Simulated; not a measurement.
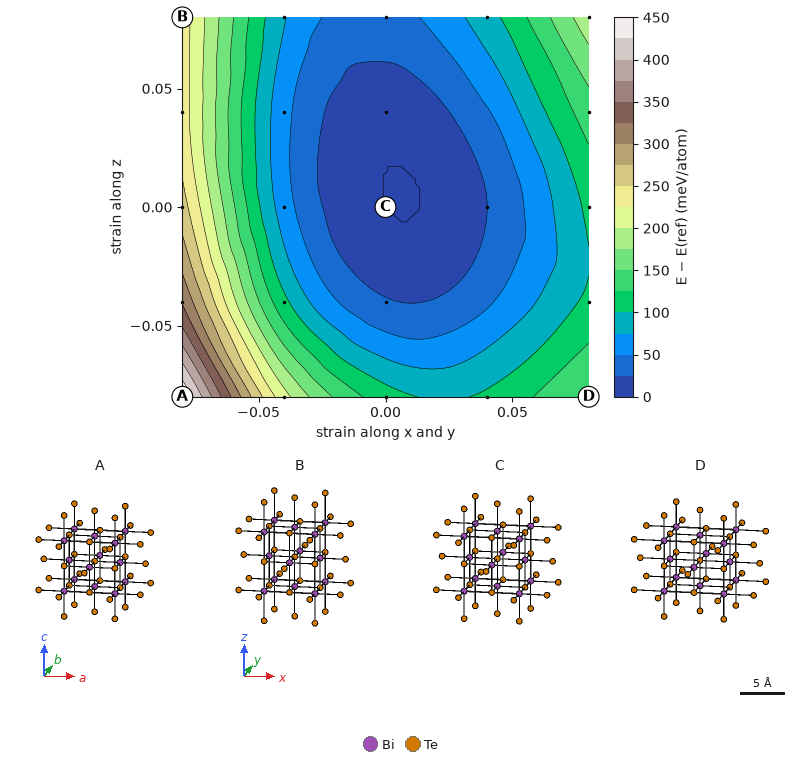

Energy scan for solid BiTe (Fm-3m), in which the cell is strained equally along x and y and separately along z, with the atoms kept at their fractional coordinates. x, y and z are the Cartesian axes of the input. The map is interpolated between the computed points (dots). The lettered frames are marked on it. Style: ball-and-stick. Shown: the conventional cell (4 times the calculation's cell), slightly off an axis. Lengths and directions refer to the drawn axes.

All numbers below come from DFT PBE, scalar-relativistic, plane waves, PAW. Set-up: plane-wave cutoff 420 eV; k-point mesh 14 × 14 × 14; occupations gaussian; smearing width 0.15 eV; no spin polarisation. Energies (free energies at the smearing named) are counted from the cell as listed in its source, which wasn't relaxed.

Describe the energy landscape.

Answer. In pairs of (strain along x and y; strain along z): the lowest computed point lies at (0.000, 0.000) (0 meV/atom), the highest at (−0.080, −0.080) (449 meV/atom). The valley is tilted: raising the in-plane strain is made harder by raising the strain along z. Over the ranges scanned the energy rises more along the first axis, the in-plane strain. The pressure runs from −6.1 GPa at (0.080, 0.080) to 23.0 GPa at (−0.080, −0.080). The frames lie at A (−0.080, −0.080): 449 meV/atom, B (−0.080, 0.080): 237 meV/atom, C (0.000, 0.000): 0 meV/atom, D (0.080, −0.080): 156 meV/atom.

Run times: 23 of the runs behind this (PBE single point; inputs of 2 atoms) took 2 to 25 s of wall time each (median 15 s), on one thread of AMD EPYC 7R43 (Zen 3) or AMD EPYC 9R45 (Zen 5). Launch command: `dft run input.yaml --threads 1 --pin off --max-ram 2560MiB --backend cpu --events-out ev --progress --plain --runs-dir out`. The hosts were shared, so the times are rough. The program was a development build.
